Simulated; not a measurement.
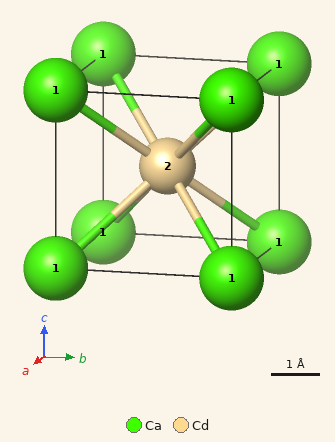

*The starting structure (ball-and-stick view of the cell of the calculation, seen slightly off an axis; atoms are numbered from 1 in the order of the input).*

## CaCd: geometry relaxation

System: CaCd (Pm-3m, 2 atoms in the cell).
Method: DFT, PBEsol, PAW with the program's default frozen-core files, scalar-relativistic, no spin polarisation.

The structure derives from a Materials Project entry. It belongs to a series of runs on one base structure; here: reactant 1 relaxed, PAW files. Figures and captions count atoms from 1; the log counts them from 0 in places.

## Output
```
Engine: dft, x86_64-unknown-linux-gnu
Pseudopotentials: kind: paw
Pseudopotential: Ca, paw, valence charge 10, recommended cutoff 420 eV (normal), Ca.paw
Pseudopotential: Cd, paw, valence charge 20, recommended cutoff 420 eV (normal), Cd.paw
Functional definition: PBEsol
  exchange = pbesol_x
  correlation = pbesol_c
Crystal: 2 atoms, lattice volume = 55.274 Å³
Basis set: ecut = 420 eV, 1045 PW (Γ), exchange–correlation on 54×54×54 points (8 copies of the dense FFT grid, shifted against one another)
Bands: 19, of which v1, the nominal top of the filled ones, is band 15 counted from 1 (14 counted from 0)
Symmetry: 48 space group operations
Space group: Pm-3m (ITA 221), of the structure as read, at distance tolerance 3.8e-5 Å
k-points: 56 of 1000
Non-local potential: Ca, projectors of the file, l = 0: 3, l = 1: 2, l = 2: 2
Non-local potential: Cd, projectors of the file, l = 0: 3, l = 1: 2, l = 2: 2, l = 3: 1
PAW form: soft (Blöchl's): semilocal exchange-correlation on the pseudo side does not see the compensation charge
PAW frozen core: Ca, regenerated for the run's functional, and the local potential with it (the file was generated under x = pbe(κ = 0.804, μ = 0.2195149727645171), c = pbe(β = 0.06672455060314922))
PAW frozen core: Cd, regenerated for the run's functional, and the local potential with it (the file was generated under x = pbe(κ = 0.804, μ = 0.2195149727645171), c = pbe(β = 0.06672455060314922))
PAW one-centre angular grid: Ca, 110 points (default); XC on 64 Gauss nodes
PAW one-centre angular grid: Cd, 590 points (default); XC on 64 Gauss nodes
Initial density: superposition of atomic densities (neutral atoms: chi_scale 0, normalization atom), corrected by the library's trained network
Initial wavefunctions: pseudopotential atomic-orbital guess
Functional: x = pbesol(κ = 0.804, μ = 0.12345679012345678), c = pbesol(β = 0.046)
SCF iter   1: F=—  HF=-9978.518144 eV  |F-HF|=—  |Δ(HF+E_count)|=         —  Δρ=4.01e-3  dr2=8.34e-3  ethr=1.77e-3  ⟨swp⟩=6.1  Hψ=5387  notcnv=0
preconditioner: auto → Kerker (q_TF=auto, 2.464 Å⁻¹)  [metal: Δε(μ)=0.015 eV  Ē_g=13.720 eV  σ=0.050 eV  W_gap=0.08  n_scr=18 (ndim 8)  ℏωp=22.3 eV  f_vac=0.000  D(μ)=1.32/eV (n_scr^D=6)]
SCF iter   2: F=—  HF=-9978.515656 eV  |F-HF|=—  |Δ(HF+E_count)|=   2.49e-3  Δρ=1.43e-3  dr2=1.34e-3  ethr=2.78e-5  ⟨swp⟩=2.0  Hψ=2117  notcnv=0
SCF iter   3: F=—  HF=-9978.515143 eV  |F-HF|=—  |Δ(HF+E_count)|=   5.12e-4  Δρ=4.67e-4  dr2=1.57e-4  ethr=4.47e-6  ⟨swp⟩=2.0  Hψ=1813  notcnv=0  defer=1
SCF iter   4: F=—  HF=-9978.515085 eV  |F-HF|=—  |Δ(HF+E_count)|=   5.90e-5  Δρ=1.17e-4  dr2=1.06e-5  ethr=5.24e-7  ⟨swp⟩=2.1  Hψ=1683  notcnv=0  defer=1
SCF iter   5: F=—  HF=-9978.515064 eV  |F-HF|=—  |Δ(HF+E_count)|=   2.10e-5  Δρ=2.97e-5  dr2=4.72e-7  ethr=3.53e-8  ⟨swp⟩=2.0  Hψ=1181  notcnv=0  defer=1
SCF iter   6: F=-9978.515064 eV  HF=-9978.515064 eV  |F-HF|=3.40e-9  |Δ(HF+E_count)|=   2.35e-8  Δρ=5.17e-6  dr2=1.87e-8  ethr=3.33e-10  ⟨swp⟩=5.0  Hψ=4150  notcnv=0
SCF 1 converged in 6 iterations: F = -9978.515064 eV  dr2 = 1.87e-8
  greatest PAW one-centre occupation: 1.000 electrons in one spin orbital (limit 2), on the Cd atom at site 1 (counted from 0), in its partial waves of l = 0
relax step   1: F+E_penalty+E_count = -9978.51506359 eV  Δ(F+E_penalty+E_count) = +0.000e0 eV  max|allowed force component| = 2.472e-28 eV/Å  Δτ_max = 0.0000 Å  P = -1.033 GPa  Ω = 55.274 Å³  (6 SCF iters, dr2 threshold 1.00e-7 eV, accepted)
Crystal: 2 atoms, lattice volume = 53.937 Å³
Basis set: ecut = 420 eV, 1021 PW (Γ), exchange–correlation on 54×54×54 points (8 copies of the dense FFT grid, shifted against one another)
Initial density: handed on by an earlier stage of this run
Initial wavefunctions: those handed on with the density
iter 1 solved again at ethr=1.03e-5 eV; its pass at ethr=3.10e-3 eV (dr2=3.08e-3 eV) is discarded
SCF iter   1: F=—  HF=-9978.521715 eV  |F-HF|=—  |Δ(HF+E_count)|=         —  Δρ=1.77e-3  dr2=3.20e-3  ethr=1.03e-5  ⟨swp⟩=1.0  Hψ=5810  notcnv=0
preconditioner: auto → Kerker (q_TF=auto, 2.474 Å⁻¹)  [metal: Δε(μ)=0.015 eV  Ē_g=13.762 eV  σ=0.050 eV  W_gap=0.07  n_scr=18 (ndim 8)  ℏωp=22.6 eV  f_vac=0.000  D(μ)=1.24/eV (n_scr^D=6)]
SCF iter   2: F=—  HF=-9978.520897 eV  |F-HF|=—  |Δ(HF+E_count)|=   8.18e-4  Δρ=7.82e-4  dr2=8.47e-4  ethr=1.03e-5  ⟨swp⟩=2.1  Hψ=1394  notcnv=0
SCF iter   3: F=—  HF=-9978.520598 eV  |F-HF|=—  |Δ(HF+E_count)|=   2.99e-4  Δρ=3.17e-4  dr2=1.35e-4  ethr=2.82e-6  ⟨swp⟩=2.0  Hψ=1207  notcnv=0
SCF iter   4: F=—  HF=-9978.520520 eV  |F-HF|=—  |Δ(HF+E_count)|=   7.80e-5  Δρ=8.60e-5  dr2=4.54e-6  ethr=4.51e-7  ⟨swp⟩=2.0  Hψ=1435  notcnv=0
SCF iter   5: F=—  HF=-9978.520519 eV  |F-HF|=—  |Δ(HF+E_count)|=   8.95e-7  Δρ=2.30e-5  dr2=2.82e-7  ethr=1.51e-8  ⟨swp⟩=2.0  Hψ=1445  notcnv=0
SCF iter   6: F=-9978.520519 eV  HF=-9978.520519 eV  |F-HF|=3.24e-10  |Δ(HF+E_count)|=  7.62e-10  Δρ=5.35e-6  dr2=1.56e-8  ethr=6.67e-10  ⟨swp⟩=5.0  Hψ=3918  notcnv=0
SCF 2 converged in 6 iterations: F = -9978.520519 eV  dr2 = 1.56e-8
relax step   2: F+E_penalty+E_count = -9978.52051904 eV  Δ(F+E_penalty+E_count) = -5.455e-3 eV  max|allowed force component| = 8.546e-30 eV/Å  Δτ_max = 0.0000 Å  P = -0.223 GPa  Ω = 53.937 Å³  energy of the carried Pulay correction = +1.376e-4 eV  (6 SCF iters, dr2 threshold 2.00e-7 eV, accepted)
Crystal: 2 atoms, lattice volume = 53.581 Å³
iter 1 solved again at ethr=6.06e-7 eV; its pass at ethr=3.10e-3 eV (dr2=1.82e-4 eV) is discarded
SCF iter   1: F=—  HF=-9978.520886 eV  |F-HF|=—  |Δ(HF+E_count)|=         —  Δρ=4.89e-4  dr2=2.41e-4  ethr=6.06e-7  ⟨swp⟩=2.0  Hψ=5752  notcnv=0
preconditioner: auto → Kerker (q_TF=auto, 2.477 Å⁻¹)  [metal: Δε(μ)=0.015 eV  Ē_g=13.807 eV  σ=0.050 eV  W_gap=0.08  n_scr=18 (ndim 8)  ℏωp=22.7 eV  f_vac=0.000  D(μ)=1.23/eV (n_scr^D=6)]
SCF iter   2: F=—  HF=-9978.520828 eV  |F-HF|=—  |Δ(HF+E_count)|=   5.75e-5  Δρ=2.14e-4  dr2=6.31e-5  ethr=6.06e-7  ⟨swp⟩=2.0  Hψ=1440  notcnv=0
SCF iter   3: F=—  HF=-9978.520794 eV  |F-HF|=—  |Δ(HF+E_count)|=   3.37e-5  Δρ=8.79e-5  dr2=1.05e-5  ethr=2.10e-7  ⟨swp⟩=2.0  Hψ=1203  notcnv=0
SCF iter   4: F=—  HF=-9978.520790 eV  |F-HF|=—  |Δ(HF+E_count)|=   4.14e-6  Δρ=2.26e-5  dr2=3.40e-7  ethr=3.49e-8  ⟨swp⟩=2.1  Hψ=1396  notcnv=0
SCF iter   5: F=-9978.520790 eV  HF=-9978.520790 eV  |F-HF|=2.20e-9  |Δ(HF+E_count)|=   7.58e-8  Δρ=6.05e-6  dr2=1.92e-8  ethr=4.13e-10  ⟨swp⟩=4.9  Hψ=3952  notcnv=0
SCF 3 converged in 5 iterations: F = -9978.520790 eV  dr2 = 1.92e-8
relax step   3: F+E_penalty+E_count = -9978.52079020 eV  Δ(F+E_penalty+E_count) = -2.712e-4 eV  max|allowed force component| = 2.945e-29 eV/Å  Δτ_max = 0.0000 Å  P = +0.013 GPa  Ω = 53.581 Å³  energy of the carried Pulay correction = +1.748e-4 eV  (5 SCF iters, dr2 threshold 1.24e-7 eV, accepted)
Initial wavefunctions: pseudopotential atomic-orbital guess (no wavefunctions were taken with the density)
iter 1 solved again at ethr=3.91e-8 eV; its pass at ethr=3.10e-3 eV (dr2=1.17e-5 eV) is discarded
SCF iter   1: F=—  HF=-9978.520618 eV  |F-HF|=—  |Δ(HF+E_count)|=         —  Δρ=4.49e-5  dr2=1.87e-7  ethr=3.91e-8  ⟨swp⟩=3.0  Hψ=8182  notcnv=0
preconditioner: auto → Kerker (q_TF=auto, 2.477 Å⁻¹)  [metal: Δε(μ)=0.015 eV  Ē_g=13.820 eV  σ=0.050 eV  W_gap=0.08  n_scr=18 (ndim 8)  ℏωp=22.7 eV  f_vac=0.000  D(μ)=1.23/eV (n_scr^D=6)]
SCF iter   2: F=—  HF=-9978.520603 eV  |F-HF|=—  |Δ(HF+E_count)|=   1.49e-5  Δρ=2.22e-5  dr2=6.20e-8  ethr=6.24e-10  ⟨swp⟩=2.0  Hψ=1814  notcnv=0
SCF iter   3: F=—  HF=-9978.520603 eV  |F-HF|=—  |Δ(HF+E_count)|=   2.65e-8  Δρ=5.53e-6  dr2=7.58e-9  ethr=2.07e-10  ⟨swp⟩=2.4  Hψ=1603  notcnv=0
SCF iter   4: F=—  HF=-9978.520603 eV  |F-HF|=—  |Δ(HF+E_count)|=  5.24e-10  Δρ=1.00e-6  dr2=1.08e-9  ethr=2.53e-11  ⟨swp⟩=2.5  Hψ=1413  notcnv=0
SCF iter   5: F=—  HF=-9978.520603 eV  |F-HF|=—  |Δ(HF+E_count)|=  2.40e-10  Δρ=2.58e-7  dr2=4.12e-11  ethr=3.60e-12  ⟨swp⟩=2.0  Hψ=1182  notcnv=0
SCF iter   6: F=-9978.520603 eV  HF=-9978.520603 eV  |F-HF|=0.00e0  |Δ(HF+E_count)|=  7.28e-12  Δρ=2.73e-8  dr2=1.68e-13  ethr=1.00e-12  ⟨swp⟩=5.1  Hψ=4007  notcnv=0
SCF 4 converged in 6 iterations: F = -9978.520603 eV  dr2 = 1.68e-13
relax step   4: F+E_penalty+E_count = -9978.52060291 eV  Δ(F+E_penalty+E_count) = +1.873e-4 eV  max|allowed force component| = 1.703e-29 eV/Å  Δτ_max = 0.0000 Å  P = +0.014 GPa  Ω = 53.581 Å³  stress off target by 1.45e-2 GPa  SCF on the basis re-selected at this cell (its energy is not comparable with the rows above)  (6 SCF iters)
```

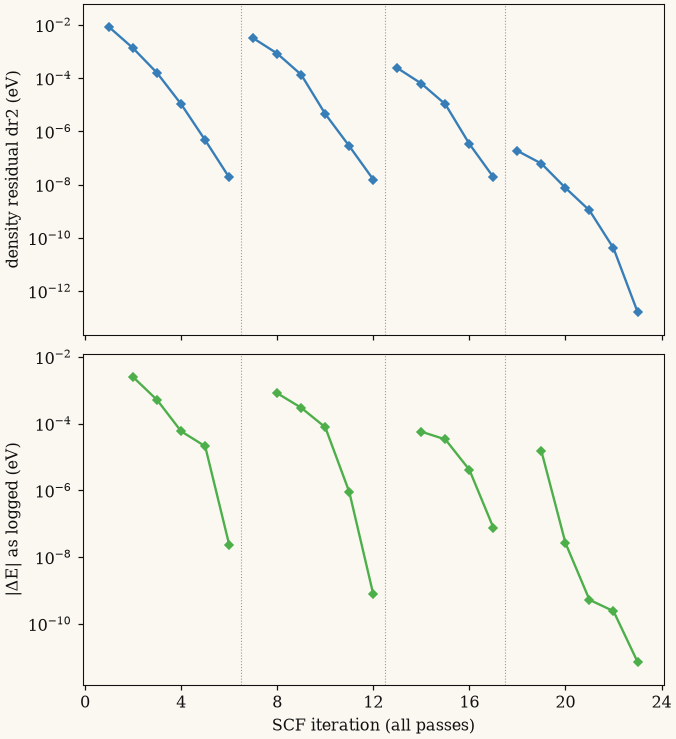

*Convergence of the self-consistent field: density residual dr2 and size of the energy change against the SCF iteration. The dotted lines part the SCF passes of the relaxation: geometry steps, rejected trials and re-solves on a re-selected basis.*

The passes take 6, 6, 5 and 6 iterations.

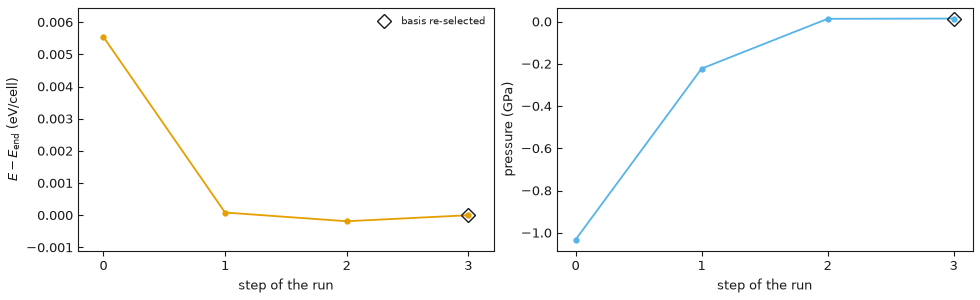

*Progress of the relaxation, step by step (the first geometry is step 0 here and step 1 in the log).*

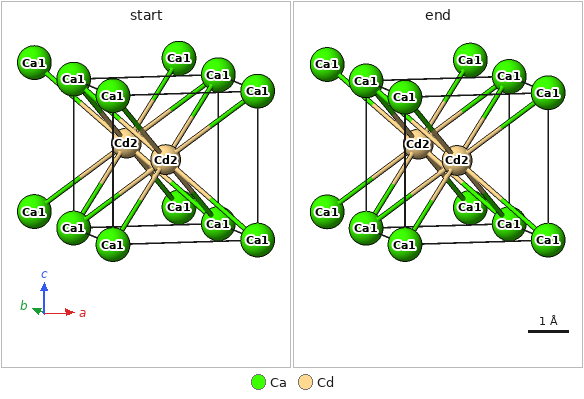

*Before (left) and after (right) the relaxation, at one scale (ball-and-stick view of the cell of the calculation, repeated 1 × 2 × 1, seen slightly off an axis).*

After 2 geometry steps the energy has fallen by 5.7 meV per cell of the calculation. All forces vanish by symmetry, so only the cell relaxes. Pressure: −1.03 GPa at the start and 0.01 GPa at the end. The atoms keep their places relative to the cell (all moves are under 0.005 Å). The drawn cell changes as follows: a = b = c 3.809 → 3.770 Å (−1.0 %); the volume changes by −3.1 %. Distances before and after: Ca1–Cd2 3.299 → 3.265 Å. The space group stays Pm-3m (No. 221). A last SCF at the same geometry on a re-selected plane-wave basis shifts the energy by +0.2 meV per cell of the calculation. (Atoms are counted from 1 in the order of the input.)

```
basis re-selected at this cell: Δ(F+E_penalty+E_count) = +1.873e-4 eV, ΔP = +0.001 GPa vs the last step (what re-selecting the basis moved, of the pressure what is left beyond the Pulay correction that the steps carried, after the strain that the cell walked since its last selection, with what the two solves' SCF thresholds leave and, on support functions, any second-order correction that the steps lacked; it is no measure of the basis error at this ecutwfc). This SCF's stress stands 1.45e-2 GPa from its target on what of the cell is left free (relax.cell.stress_tol is 5.00e-2 GPa) and its largest allowed force component is 1.70e-29 eV/Å (relax.f_tol is 5.00e-3 eV/Å): within both
SCF converged after 6 iterations
Free energy (F): -9978.520603 eV
Harris-Foulkes:  -9978.520603 eV  (|F-HF|=0.00e0)
Internal energy: -9978.510788 eV  (E = F + TS)
E sigma→0 (E₀):  -9978.515696 eV
Entropy (-TS):   -0.009815 eV (-4.907 meV/atom)
Fermi energy:    9.633877 eV
--- Per-component energies (eV) ---
  E_band       = -605.010027
  E_kinetic    = 782.700922
  E_local      = -4263.456015  (includes V_loc(G=0)·N_el)
  E_nonlocal   = 98.798511
  E_hartree    = 1884.978516
  E_xc         = -311.550608
  E_vxc        = -391.709687  (∫ρ·V_xc dr)
  E_paw        = -4848.516923  (= ΣΔE_a)
  E_vpaw       = -601.300819  (= ΣTr[D̂ρ^β])
  E_aug_tail   = 0.000006  (compensation charges beyond the density's cutoff)
  E_ewald      = -3321.925951
  E_core_change = 0.460754  (= ΣΔE_core)
  E_smearing   = -0.009815  (= −TS)
  E_closure    = 0.000000  (closes the sum)
  Σ components = -9978.520603   (vs F -9978.520603, Δ=0.00e0)
--- Forces (eV/Å), atoms counted from 1 ---
  atom   1  Ca    -0.00000000     0.00000000     0.00000000
  atom   2  Cd    -0.00000000    -0.00000000    -0.00000000
  max |Σ_I F_I| component: 3.47e-29 eV/Å
--- Stress (GPa, compression-positive) ---
        0.014484      -0.000000      -0.000000
       -0.000000       0.014484      -0.000000
       -0.000000      -0.000000       0.014484
  P = ⅓ Tr σ = 0.0145 GPa (0.145 kbar)
--- Band table (eV; the first three rows and the last of 56) ---
  k-point 0: bands = ["-92.8346", "-53.9031", "-53.9031", "-53.9031", "-31.3352", "-12.3900", "-12.3900", "-12.3900", "1.0272", "1.0272", "1.2819", "1.2819", "1.2819", "3.3415", "11.2540", "11.2540", "14.1199", "14.1199", "14.1199"]
  k-point 1: bands = ["-92.8346", "-53.9033", "-53.9031", "-53.9031", "-31.3344", "-12.4023", "-12.3891", "-12.3891", "1.0313", "1.0504", "1.2750", "1.2750", "1.2836", "3.4625", "11.0353", "11.2748", "13.4274", "13.4274", "13.8128"]
  k-point 2: bands = ["-92.8346", "-53.9036", "-53.9031", "-53.9031", "-31.3323", "-12.4344", "-12.3868", "-12.3868", "1.0420", "1.1104", "1.2572", "1.2572", "1.2880", "3.8230", "10.2274", "11.3315", "12.8548", "12.8548", "13.6447"]
  k-point 55: bands = ["-92.8345", "-53.9042", "-53.9042", "-53.9042", "-31.3109", "-12.4844", "-12.4844", "-12.4844", "1.1023", "1.1023", "1.1023", "1.4624", "1.4624", "9.0876", "9.0876", "9.0876", "9.8108", "14.1129", "14.1129"]
--- Relaxed structure (3 steps of the walk, 3 accepted, 1 SCFs on fresh bases) ---
  F+E_penalty+E_count = -9978.52060291 eV   max|allowed force component| = 1.703e-29 eV/Å   (the final SCF, on the basis selected at the relaxed cell)
  cell:  # Å, volume = 53.5811 Å³
    - [3.769963079079927, 8.907425992790966e-34, -5.7777898331617076e-34]
    - [-1.364200377274292e-34, 3.769963079079927, 0.0]
    - [-6.419766481290786e-34, 0.0, 3.769963079079927]
  atoms:
    - { symbol: Ca, position: [-8.426526357837762e-35, 1.2639789536842478e-35, 8.426526357905205e-36] }
    - { symbol: Cd, position: [0.49999999999999994, 0.49999999999999994, 0.49999999999999994] }
```

## Trajectory as extended XYZ (Å, eV, eV/Å), 4 frames, from step=1 to step=4
```
2
Lattice="3.8093 0.0000 0.0000 0.0000 3.8093 0.0000 0.0000 0.0000 3.8093" Properties=species:S:1:pos:R:3:forces:R:3 step=1 energy=-9978.51506 pressure_GPa=-1.03
Ca    0.0000    0.0000    0.0000    0.0000   0.0000   0.0000
Cd    1.9046    1.9046    1.9046    0.0000   0.0000   0.0000
2
Lattice="3.7783 0.0000 0.0000 0.0000 3.7783 0.0000 0.0000 0.0000 3.7783" Properties=species:S:1:pos:R:3:forces:R:3 step=2 energy=-9978.52052 pressure_GPa=-0.22
Ca    0.0000    0.0000    0.0000    0.0000   0.0000   0.0000
Cd    1.8891    1.8891    1.8891    0.0000   0.0000   0.0000
2
Lattice="3.7700 0.0000 0.0000 0.0000 3.7700 0.0000 0.0000 0.0000 3.7700" Properties=species:S:1:pos:R:3:forces:R:3 step=3 energy=-9978.52079 pressure_GPa=0.01
Ca    0.0000    0.0000    0.0000    0.0000   0.0000   0.0000
Cd    1.8850    1.8850    1.8850    0.0000   0.0000   0.0000
2
Lattice="3.7700 0.0000 0.0000 0.0000 3.7700 0.0000 0.0000 0.0000 3.7700" Properties=species:S:1:pos:R:3:forces:R:3 step=4 energy=-9978.52060 pressure_GPa=0.01
Ca    0.0000    0.0000    0.0000    0.0000   0.0000   0.0000
Cd    1.8850    1.8850    1.8850    0.0000   0.0000   0.0000
```

The run was set up as follows.

## Input
```yaml
crystal:
  lattice:
    - [3.80926031, 0.0, 0.0]
    - [0.0, 3.80926031, 0.0]
    - [0.0, 0.0, 3.80926031]
  atoms:
    - { symbol: Ca, position: [0.0, 0.0, 0.0] }
    - { symbol: Cd, position: [0.5, 0.5, 0.5] }
kpoints:
  mp_grid: { grid: [10, 10, 10] }
scf:
  occupations: { method: fermi_dirac, width: 0.05 }
hamiltonian:
  xc: pbesol
  pseudopotentials: { kind: paw }
output:
  forces: true
  stress: true
  eigenvalues: true
relax:
  f_tol: 0.005
  max_steps: 50
  cell: {}
```

Command:
```bash
dft run input.yaml --threads 2 --pin off --max-ram 5120MiB --backend cpu --events-out ev --progress --plain --runs-dir out
```

## Key numbers

```csv
quantity,value
outcome,converged
space group (tolerance 0.01 Å),Pm-3m (221)
electrons treated,30
free energy,−9978.5206 eV
Fermi energy,9.634 eV
pressure,0.01 GPa
final volume,53.58 Å³
largest force (length of the vector) at the end,under 0.001 eV/Å
final cell,"a = 3.770 Å, b = 3.770 Å, c = 3.770 Å, α = 90.00°, β = 90.00°, γ = 90.00°"
hardware,"2 threads of Intel Xeon @ 2.50GHz (Skylake/Cascade Lake), 16 GiB of memory available, shared host"
wall time,9.4 s (CPU time 18 s)
peak memory,0.43 GiB
```
